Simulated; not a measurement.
Geometry relaxation, with input and output: Si2N2O (part 1 of 2)

Si2N2O (Cmc2₁, 10 atoms in the cell), computed with DFT, PBE, plane-wave PAW, default files, scalar-relativistic, frozen cores, no spin polarisation.

Its volume is 1.02 times that of the source entry. It belongs to a series of runs on one base structure; here: volume scaled by 1.02, ions relaxed. Figures and captions count atoms from 1; the log counts them from 0 in places.

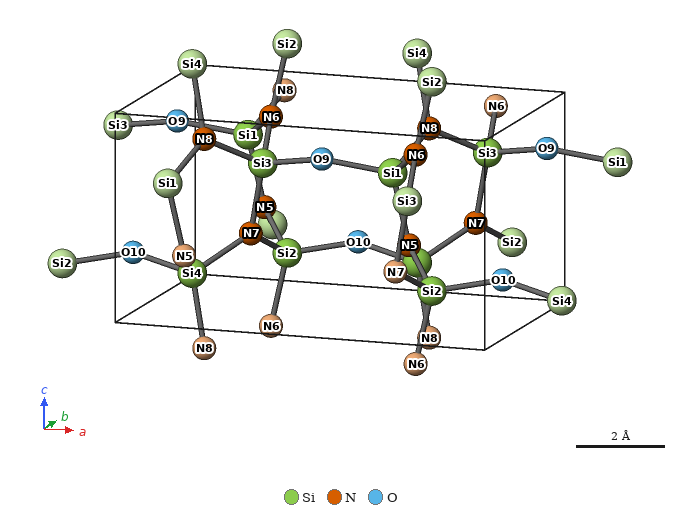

*The input geometry (ball-and-stick view of the cell 2 times as large as that of the calculation, set on its symmetry axes, seen slightly off an axis; neighbours outside the cell are drawn fainter; atoms are numbered from 1 in the order of the input).*

Near neighbours in the crystal (not all of them lie inside the picture): Si has 3 N at 1.74 Å and 1 O at 1.64 Å; N has 3 Si at 1.74 Å; O has 2 Si at 1.64 Å.

Input:
```yaml
crystal:
  lattice:
    - [4.4638684055, -2.7646892718, 0.0]
    - [4.4638684055, 2.7646892718, 0.0]
    - [0.0, 0.0, 4.8811135187]
  atoms:
    - { symbol: Si, position: [0.0228910308, 0.3285840189, 0.2762139106] }
    - { symbol: Si, position: [0.9771089692, 0.6714159811, 0.7762139106] }
    - { symbol: Si, position: [0.6714159811, 0.9771089692, 0.2762139106] }
    - { symbol: Si, position: [0.3285840189, 0.0228910308, 0.7762139106] }
    - { symbol: "N", position: [0.0887238326, 0.3394986373, 0.6234382977] }
    - { symbol: "N", position: [0.9112761674, 0.6605013627, 0.1234382977] }
    - { symbol: "N", position: [0.6605013627, 0.9112761674, 0.6234382977] }
    - { symbol: "N", position: [0.3394986373, 0.0887238326, 0.1234382977] }
    - { symbol: O, position: [0.7755287608, 0.2244712392, 0.2166955834] }
    - { symbol: O, position: [0.2244712392, 0.7755287608, 0.7166955834] }
kpoints:
  mp_grid: { grid: [7, 7, 6] }
scf:
  occupations: { method: fermi_dirac, width: 0.02 }
hamiltonian:
  xc: pbe
  pseudopotentials: { kind: paw, frozen_core: stored }
output:
  forces: true
  stress: true
  populations: true
  efg: { quadrupole_moments_barn: { "N": 0.02044, O: -0.02558 } }
  write_density: true
  write_potential: true
  elf: true
  volumetric_format: npy
relax:
  f_tol: 0.02
  max_steps: 60
```

Run on 4 threads of Intel Xeon (Granite Rapids), 64 GiB of memory available, shared host.

Launch command:
```bash
dft run input.yaml --threads 4 --pin off --max-ram 8192MiB --backend cpu --events-out ev --progress --plain --runs-dir out
```

The program's output:
```
Warning: output.stress: scf.convergence.dr2_threshold = 1e-7 eV (the SCF's general default) is looser than the 1e-9 eV advised for a printed stress (1e-10 eV for each atom of the cell: 10). What an SCF threshold leaves in a stress goes as its square root, and in the free energy as the threshold itself, and one threshold admits the most on a small cell: of the crystals measured, under no hybrid functional and no lock of the moments, on runs that ended without the residual-converged pass, on stresses that held no estimate of that error, the worst erred by over 100 MPa in a component at 1e-7 eV an atom and by under 5 at 1e-10. Every solve of this run answers to scf.convergence.dr2_threshold, and the tensor of one is reported: a single SCF on the reported geometry and on this run's grids (its basis.xc_grid and basis.ecutrho_ratio typed), with scf.convergence.dr2_threshold at 1e-9 eV or tighter, prints it and tightens no other solve. Else set scf.convergence.dr2_threshold to 1e-9 eV or tighter. The threshold is an SCF's pass mark: one that does not reach it within its budget of iterations ends unconverged, or closes short of it on a stop that the run arms, and scf.convergence.dr2_threshold's page says what that costs each kind of run
Engine: dft, x86_64-unknown-linux-gnu
Pseudopotentials: kind: paw
Pseudopotential: Si, paw, valence charge 4, recommended cutoff 420 eV (normal), Si.paw
Pseudopotential: N, paw, valence charge 5, recommended cutoff 420 eV (normal), N.paw
Pseudopotential: O, paw, valence charge 6, recommended cutoff 420 eV (normal), O.paw
Functional definition: PBE
  parameter kappa = 0.804
  parameter beta = 0.06672455060314922
  exchange = pbe_x(kappa = kappa, mu = beta*pi^2/3)
  correlation = pbe_c(beta = beta)
Crystal: 10 atoms, lattice volume = 120.478 Å³
Basis set: ecut = 420 eV, 2335 PW (Γ), exchange–correlation on 72×72×72 points (8 copies of the dense FFT grid, shifted against one another)
Bands: 34, of which v1, the nominal top of the filled ones, is band 24 counted from 1 (23 counted from 0)
Symmetry: 4 space group operations
Space group: Cmc21 (ITA 36), of the structure as read, at distance tolerance 4.9e-5 Å
k-points: 64 of 294 (time reversal used)
Non-local potential: Si, projectors of the file, l = 0: 2, l = 1: 2, l = 2: 2
Non-local potential: N, projectors of the file, l = 0: 2, l = 1: 2, l = 2: 1
Non-local potential: O, projectors of the file, l = 0: 2, l = 1: 2, l = 2: 1
PAW form: soft (Blöchl's): semilocal exchange-correlation on the pseudo side does not see the compensation charge
PAW one-centre angular grid: Si, 110 points (default); XC on 64 Gauss nodes
PAW one-centre angular grid: N, 110 points (default); XC on 64 Gauss nodes
PAW one-centre angular grid: O, 110 points (default); XC on 64 Gauss nodes
Initial density: superposition of atomic densities (neutral atoms: chi_scale 0, normalization atom), corrected by the library's trained network
Initial wavefunctions: pseudopotential atomic-orbital guess
Functional: x = pbe(κ = 0.804, μ = 0.2195149727645171), c = pbe(β = 0.06672455060314922)
SCF iter   1: F=—  HF=-5225.280171 eV  |F-HF|=—  |Δ(HF+E_count)|=         —  Δρ=2.13e-3  dr2=3.78e-3  ethr=1.77e-3  ⟨swp⟩=7.5  Hψ=11941  notcnv=0  defer=3
preconditioner: auto → Resta (q_TF=auto, 2.340 Å⁻¹)  ε∞=3.5  [insulator: Δε(μ)=4.996 eV  Ē_g=14.873 eV  σ=0.020 eV  W_gap=1.00  n_scr=22 (ndim 8)  ℏωp=23.4 eV  f_vac=0.092  D(μ)=0.00/eV (n_scr^D=0)  ε∞_Penn≈3.5]
SCF iter   2: F=—  HF=-5225.281074 eV  |F-HF|=—  |Δ(HF+E_count)|=   9.03e-4  Δρ=1.06e-3  dr2=5.39e-4  ethr=7.88e-6  ⟨swp⟩=2.1  Hψ=4626  notcnv=0  defer=235
SCF iter   3: F=—  HF=-5225.281518 eV  |F-HF|=—  |Δ(HF+E_count)|=   4.44e-4  Δρ=4.92e-4  dr2=1.52e-4  ethr=1.12e-6  ⟨swp⟩=2.7  Hψ=3559  notcnv=0  defer=235
SCF iter   4: F=—  HF=-5225.281709 eV  |F-HF|=—  |Δ(HF+E_count)|=   1.91e-4  Δρ=8.57e-5  dr2=7.09e-6  ethr=3.16e-7  ⟨swp⟩=2.0  Hψ=3231  notcnv=0  defer=235
iter 5 did not close the SCF: its close was put off for the readings that it lacked (scf_convergence_deferred on its scf_iter line)
SCF iter   5: F=-5225.281712 eV  HF=-5225.281711 eV  |F-HF|=1.18e-6  |Δ(HF+E_count)|=   1.63e-6  Δρ=3.30e-5  dr2=1.30e-6  ethr=1.48e-8  ⟨swp⟩=2.0  Hψ=3475  notcnv=0  defer=235
SCF iter   6: F=-5225.281712 eV  HF=-5225.281712 eV  |F-HF|=1.45e-7  |Δ(HF+E_count)|=   1.35e-6  Δρ=9.92e-6  dr2=1.45e-7  ethr=2.70e-9  ⟨swp⟩=7.8  Hψ=15221  notcnv=0
SCF 1 converged in 6 iterations: F = -5225.281712 eV  dr2 = 1.45e-7
  greatest PAW one-centre occupation: 0.862 electrons in one spin orbital (limit 2), on the O atom at site 9 (counted from 0), in its partial waves of l = 0
relax step   1: F+E_penalty+E_count = -5225.28171246 eV  Δ(F+E_penalty+E_count) = +0.000e0 eV  max|allowed force component| = 1.542e-1 eV/Å  Δτ_max = 0.0000 Å  (6 SCF iters, dr2 threshold 1.00e-5 eV, accepted)
Initial density: handed on by an earlier stage of this run
Initial wavefunctions: those handed on with the density
iter 1 solved again at ethr=2.59e-6 eV; its pass at ethr=3.10e-3 eV (dr2=1.24e-3 eV) is discarded
SCF iter   1: F=—  HF=-5225.286577 eV  |F-HF|=—  |Δ(HF+E_count)|=         —  Δρ=1.22e-3  dr2=1.36e-3  ethr=2.59e-6  ⟨swp⟩=2.5  Hψ=7172  notcnv=0  defer=238
preconditioner: auto → Resta (q_TF=auto, 2.340 Å⁻¹)  ε∞=3.5  [insulator: Δε(μ)=5.010 eV  Ē_g=14.887 eV  σ=0.020 eV  W_gap=1.00  n_scr=22 (ndim 8)  ℏωp=23.4 eV  f_vac=0.093  D(μ)=0.00/eV (n_scr^D=0)  ε∞_Penn≈3.5]
SCF iter   2: F=—  HF=-5225.286196 eV  |F-HF|=—  |Δ(HF+E_count)|=   3.81e-4  Δρ=6.20e-4  dr2=3.46e-4  ethr=2.59e-6  ⟨swp⟩=2.3  Hψ=3202  notcnv=0  defer=238
SCF iter   3: F=—  HF=-5225.286106 eV  |F-HF|=—  |Δ(HF+E_count)|=   9.01e-5  Δρ=1.69e-4  dr2=2.41e-5  ethr=7.20e-7  ⟨swp⟩=2.7  Hψ=3270  notcnv=0  defer=238
SCF iter   4: F=—  HF=-5225.286102 eV  |F-HF|=—  |Δ(HF+E_count)|=   4.26e-6  Δρ=4.82e-5  dr2=2.22e-6  ethr=5.01e-8  ⟨swp⟩=2.0  Hψ=3449  notcnv=0  defer=238
SCF iter   5: F=-5225.286102 eV  HF=-5225.286102 eV  |F-HF|=1.02e-7  |Δ(HF+E_count)|=   5.74e-7  Δρ=2.15e-5  dr2=4.95e-7  ethr=3.10e-9  ⟨swp⟩=10.0  Hψ=15038  notcnv=0
SCF 2 converged in 5 iterations: F = -5225.286102 eV  dr2 = 4.95e-7
relax step   2: F+E_penalty+E_count = -5225.28610207 eV  Δ(F+E_penalty+E_count) = -4.390e-3 eV  max|allowed force component| = 1.372e-1 eV/Å  Δτ_max = 0.0099 Å  (5 SCF iters, dr2 threshold 1.49e-6 eV, accepted)
SCF iter   1: F=—  HF=-5225.301624 eV  |F-HF|=—  |Δ(HF+E_count)|=         —  Δρ=4.82e-3  dr2=2.07e-2  ethr=4.46e-4  ⟨swp⟩=4.1  Hψ=6039  notcnv=0  defer=230
preconditioner: auto → Resta (q_TF=auto, 2.340 Å⁻¹)  ε∞=3.5  [insulator: Δε(μ)=5.005 eV  Ē_g=14.951 eV  σ=0.020 eV  W_gap=1.00  n_scr=22 (ndim 8)  ℏωp=23.4 eV  f_vac=0.097  D(μ)=0.00/eV (n_scr^D=0)  ε∞_Penn≈3.5]
SCF iter   2: F=—  HF=-5225.296257 eV  |F-HF|=—  |Δ(HF+E_count)|=   5.37e-3  Δρ=2.45e-3  dr2=5.47e-3  ethr=4.31e-5  ⟨swp⟩=2.8  Hψ=3729  notcnv=0  defer=230
SCF iter   3: F=—  HF=-5225.294854 eV  |F-HF|=—  |Δ(HF+E_count)|=   1.40e-3  Δρ=8.36e-4  dr2=5.57e-4  ethr=1.14e-5  ⟨swp⟩=2.0  Hψ=3414  notcnv=0  defer=230
SCF iter   4: F=—  HF=-5225.294722 eV  |F-HF|=—  |Δ(HF+E_count)|=   1.33e-4  Δρ=2.26e-4  dr2=4.13e-5  ethr=1.16e-6  ⟨swp⟩=2.0  Hψ=3442  notcnv=0  defer=230
SCF iter   5: F=—  HF=-5225.294735 eV  |F-HF|=—  |Δ(HF+E_count)|=   1.31e-5  Δρ=1.02e-4  dr2=1.12e-5  ethr=8.60e-8  ⟨swp⟩=2.0  Hψ=3190  notcnv=0  defer=230
SCF iter   6: F=-5225.294736 eV  HF=-5225.294735 eV  |F-HF|=9.61e-7  |Δ(HF+E_count)|=   1.31e-7  Δρ=2.74e-5  dr2=8.52e-7  ethr=2.45e-9  ⟨swp⟩=8.7  Hψ=15784  notcnv=0
SCF 3 converged in 6 iterations: F = -5225.294736 eV  dr2 = 8.52e-7
relax step   3: F+E_penalty+E_count = -5225.29473569 eV  Δ(F+E_penalty+E_count) = -8.634e-3 eV  max|allowed force component| = 6.637e-2 eV/Å  Δτ_max = 0.0423 Å  (6 SCF iters, dr2 threshold 1.18e-6 eV, accepted)
SCF iter   1: F=—  HF=-5225.287288 eV  |F-HF|=—  |Δ(HF+E_count)|=         —  Δρ=3.02e-3  dr2=9.93e-3  ethr=8.99e-5  ⟨swp⟩=3.8  Hψ=5879  notcnv=0  defer=227
preconditioner: auto → Resta (q_TF=auto, 2.340 Å⁻¹)  ε∞=3.4  [insulator: Δε(μ)=5.008 eV  Ē_g=14.976 eV  σ=0.020 eV  W_gap=1.00  n_scr=22 (ndim 8)  ℏωp=23.4 eV  f_vac=0.100  D(μ)=0.00/eV (n_scr^D=0)  ε∞_Penn≈3.4]
SCF iter   2: F=—  HF=-5225.284034 eV  |F-HF|=—  |Δ(HF+E_count)|=   3.25e-3  Δρ=1.30e-3  dr2=1.99e-3  ethr=2.07e-5  ⟨swp⟩=3.0  Hψ=4210  notcnv=0  defer=227
SCF iter   3: F=—  HF=-5225.283349 eV  |F-HF|=—  |Δ(HF+E_count)|=   6.84e-4  Δρ=5.03e-4  dr2=2.04e-4  ethr=4.15e-6  ⟨swp⟩=2.1  Hψ=3149  notcnv=0  defer=227
SCF iter   4: F=—  HF=-5225.283310 eV  |F-HF|=—  |Δ(HF+E_count)|=   3.88e-5  Δρ=1.17e-4  dr2=1.52e-5  ethr=4.26e-7  ⟨swp⟩=2.0  Hψ=3456  notcnv=0  defer=227
SCF iter   5: F=—  HF=-5225.283312 eV  |F-HF|=—  |Δ(HF+E_count)|=   1.89e-6  Δρ=3.13e-5  dr2=1.26e-6  ethr=3.18e-8  ⟨swp⟩=3.0  Hψ=3357  notcnv=0  defer=227
SCF iter   6: F=-5225.283312 eV  HF=-5225.283312 eV  |F-HF|=9.11e-8  |Δ(HF+E_count)|=   2.32e-7  Δρ=1.05e-5  dr2=1.51e-7  ethr=2.15e-9  ⟨swp⟩=9.9  Hψ=14598  notcnv=0
SCF 4 converged in 6 iterations: F = -5225.283312 eV  dr2 = 1.51e-7
  greatest PAW one-centre occupation: 0.863 electrons in one spin orbital (limit 2), on the O atom at site 9 (counted from 0), in its partial waves of l = 0
relax step   4: F+E_penalty+E_count = -5225.28331247 eV  Δ(F+E_penalty+E_count) = +1.142e-2 eV  max|allowed force component| = 3.539e-1 eV/Å  Δτ_max = 0.0199 Å  (6 SCF iters, dr2 threshold 1.03e-6 eV, rejected (line search))
SCF iter   1: F=—  HF=-5225.298158 eV  |F-HF|=—  |Δ(HF+E_count)|=         —  Δρ=2.42e-3  dr2=6.74e-3  ethr=1.09e-4  ⟨swp⟩=3.0  Hψ=5879  notcnv=0  defer=226
preconditioner: auto → Resta (q_TF=auto, 2.340 Å⁻¹)  ε∞=3.5  [insulator: Δε(μ)=4.996 eV  Ē_g=14.947 eV  σ=0.020 eV  W_gap=1.00  n_scr=22 (ndim 8)  ℏωp=23.4 eV  f_vac=0.099  D(μ)=0.00/eV (n_scr^D=0)  ε∞_Penn≈3.5]
SCF iter   2: F=—  HF=-5225.295918 eV  |F-HF|=—  |Δ(HF+E_count)|=   2.24e-3  Δρ=1.03e-3  dr2=1.31e-3  ethr=1.40e-5  ⟨swp⟩=2.3  Hψ=3955  notcnv=0  defer=226
SCF iter   3: F=—  HF=-5225.295447 eV  |F-HF|=—  |Δ(HF+E_count)|=   4.71e-4  Δρ=3.75e-4  dr2=1.13e-4  ethr=2.72e-6  ⟨swp⟩=2.2  Hψ=3159  notcnv=0  defer=226
SCF iter   4: F=—  HF=-5225.295421 eV  |F-HF|=—  |Δ(HF+E_count)|=   2.58e-5  Δρ=8.65e-5  dr2=7.97e-6  ethr=2.36e-7  ⟨swp⟩=2.0  Hψ=3455  notcnv=0  defer=226
SCF iter   5: F=—  HF=-5225.295414 eV  |F-HF|=—  |Δ(HF+E_count)|=   7.09e-6  Δρ=1.39e-5  dr2=3.46e-7  ethr=1.66e-8  ⟨swp⟩=3.0  Hψ=3362  notcnv=0  defer=226
SCF iter   6: F=-5225.295414 eV  HF=-5225.295414 eV  |F-HF|=8.86e-9  |Δ(HF+E_count)|=   1.71e-7  Δρ=6.45e-6  dr2=4.61e-8  ethr=2.08e-10  ⟨swp⟩=9.2  Hψ=13975  notcnv=0
SCF 5 converged in 6 iterations: F = -5225.295414 eV  dr2 = 4.61e-8
relax step   5: F+E_penalty+E_count = -5225.29541421 eV  Δ(F+E_penalty+E_count) = -6.785e-4 eV  max|allowed force component| = 4.126e-3 eV/Å  Δτ_max = 0.0078 Å  (6 SCF iters, accepted)
```

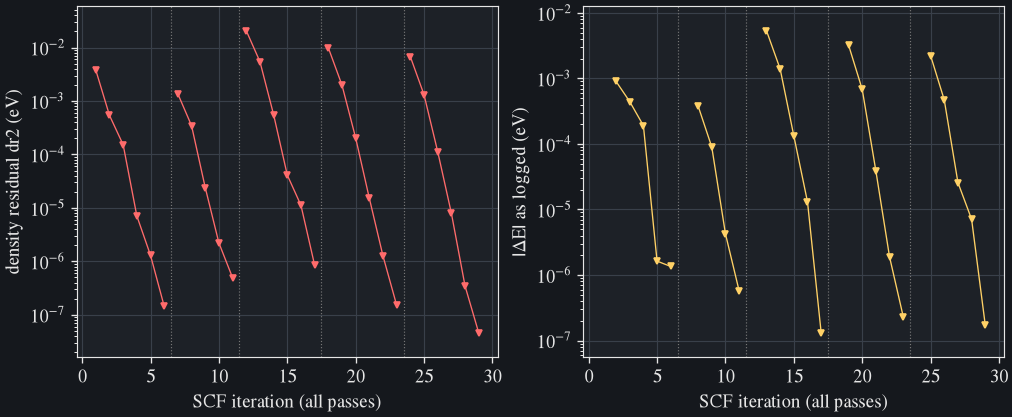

*Convergence of the self-consistent field: density residual dr2 and size of the energy change against the SCF iteration. The dotted lines part the SCF passes of the relaxation: geometry steps, rejected trials and re-solves on a re-selected basis.*

The 5 passes take 5 to 6 iterations each, 29 in all.

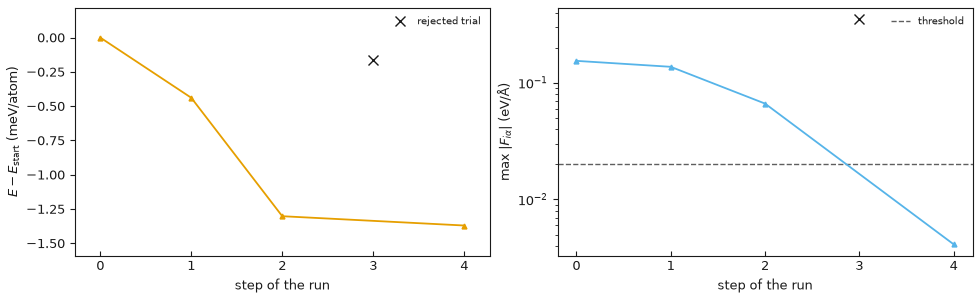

*Progress of the relaxation, step by step (the first geometry is step 0 here and step 1 in the log).*

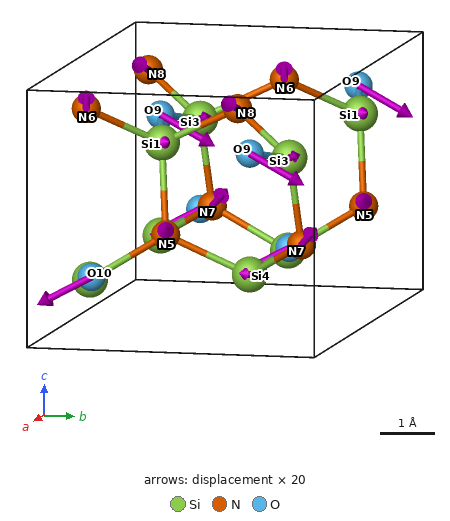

*The starting structure with the displacements as pink arrows, magnified 20 times (ball-and-stick view of the cell 2 times as large as that of the calculation, set on its symmetry axes, seen slightly off an axis).*

The largest moves, 0.060 Å, are those of O9 and O10. By element the largest moves are O 0.060 Å, N 0.034 Å, Si 0.012 Å. The cell doesn't change. Among the contacts that change: Si1–O9 1.644 → 1.636 Å, Si1–N8 1.744 → 1.738 Å, Si1–N5 1.736 → 1.731 Å. Among the angles that change: Si2–O10–Si4 145.2° → 149.0°. The space group stays Cmc2_1 (No. 36). Over 4 geometry steps the energy falls by 1.4 meV per atom. Largest force component: 0.15 eV/Å at the start, 0.0041 eV/Å at the end. The line search rejected the trial step at point 3 (counted from 0) and went back. (Atoms are counted from 1 in the order of the input.)

```
NSCF: frozen V_eff on 64 k-points
the band table was solved once a step of the walk had ended and its energy, with any forces and stress, was formed, with the checks that follow a solve (12934 applications of the Hamiltonian). They found nothing against the state; the energy, forces and stress were not computed again (output.eigenvalues in the input reference)
SCF converged after 6 iterations
Free energy (F): -5225.295414 eV
Harris-Foulkes:  -5225.295414 eV  (|F-HF|=8.86e-9)
Internal energy: -5225.295414 eV  (E = F + TS)
E sigma→0 (E₀):  -5225.295414 eV
Fermi energy:    7.797222 eV
--- Per-component energies (eV) ---
  E_band       = -86.400267
  E_kinetic    = 1076.106403
  E_local      = -2267.104084  (includes V_loc(G=0)·N_el)
  E_nonlocal   = 374.408305
  E_hartree    = 792.805542
  E_xc         = -617.014095
  E_vxc        = -692.088614  (∫ρ·V_xc dr)
  E_paw        = -2881.215146  (= ΣΔE_a)
  E_vpaw       = -163.347783  (= ΣTr[D̂ρ^β])
  E_aug_tail   = 0.005515  (compensation charges beyond the density's cutoff)
  E_ewald      = -1703.287854
  E_smearing   = -0.000000  (= −TS)
  E_closure    = 0.000000  (closes the sum)
  Σ components = -5225.295414   (vs F -5225.295414, Δ=0.00e0)
--- Forces (eV/Å), atoms counted from 1 ---
  atom   1  Si    -0.00069301     0.00141492     0.00412528
  atom   2  Si     0.00069301    -0.00141492     0.00412528
  atom   3  Si     0.00069301     0.00141492     0.00412528
  atom   4  Si    -0.00069301    -0.00141492     0.00412528
  atom   5  N     -0.00076274     0.00013404    -0.00263806
  atom   6  N      0.00076274    -0.00013404    -0.00263806
  atom   7  N      0.00076274     0.00013404    -0.00263806
  atom   8  N     -0.00076274    -0.00013404    -0.00263806
  atom   9  O      0.00000000    -0.00223996    -0.00298026
  atom  10  O      0.00000000     0.00223996    -0.00298026
  max |Σ_I F_I| component: 1.16e-5 eV/Å
--- Stress (GPa, compression-positive) ---
        1.608941       0.000000       0.000000
        0.000000       1.219732       0.000000
        0.000000       0.000000       1.309269
  P = ⅓ Tr σ = 1.3793 GPa (13.793 kbar)
```

Time and hardware: the run behind this (10 atoms in its input) took 16 s on 4 threads of Intel Xeon 6975P-C (Granite Rapids). The machine was shared, so the time is rough. The program was a development build.
